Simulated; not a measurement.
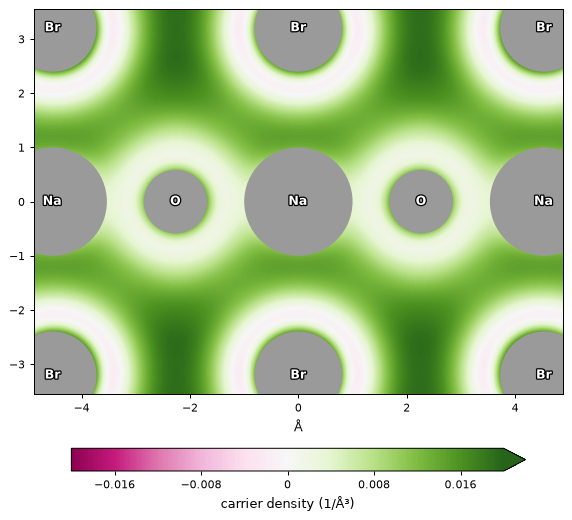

The picture shows: Na3BrO. Where the extra electron sits when 0.2 electron is added to the 5-atom cell of the calculation (uniform compensating background, atoms fixed); the change of density for each carrier, counted positive where the carrier is: a map on the (11̄0) plane of the conventional cell, with grey discs over the atomic cores. Cores are masked to 1.0 Å (Na), 0.8 Å (Br) and 0.6 Å (O).

Space group Pm-3m. The cell comes from a database of computed structures, not from a measurement.

Level of theory: DFT r2SCAN, scalar-relativistic, plane waves, PAW.

Core electrons are frozen (PAW), so the fields are smoothed inside the atomic spheres.

```
Na Br O
1.0
     4.53313    0.00000    0.00000
     0.00000    4.53313    0.00000
     0.00000    0.00000    4.53313
Na Br O
3 1 1
Direct
  0.00000 0.50000 0.50000
  0.50000 0.00000 0.50000
  0.50000 0.50000 0.00000
  0.00000 0.00000 0.00000
  0.50000 0.50000 0.50000
```

Q: Describe the change of density.

A: Summed over atomic cells sized by the Bader volumes, the added electron divides as Br about 55 %, Na about 30 % and O about 15 %; these cells fill 30 % (Na), 45 % (Br) and 25 % (O) of the volume, so no element is strongly preferred.
- Over the whole cell, outside the cores, it is densest 1.9 Å from a sodium nucleus and 2.3 Å from a bromine one.
- The counter-flow of charge adds up to under 0.1 e for each carrier.
- These are shares of the net change, screening included; the states that take the carrier can be more concentrated.

Run times: 14 s (electron) and 15 s (base cell), on 2 threads of Arm Neoverse V2 (shared host).
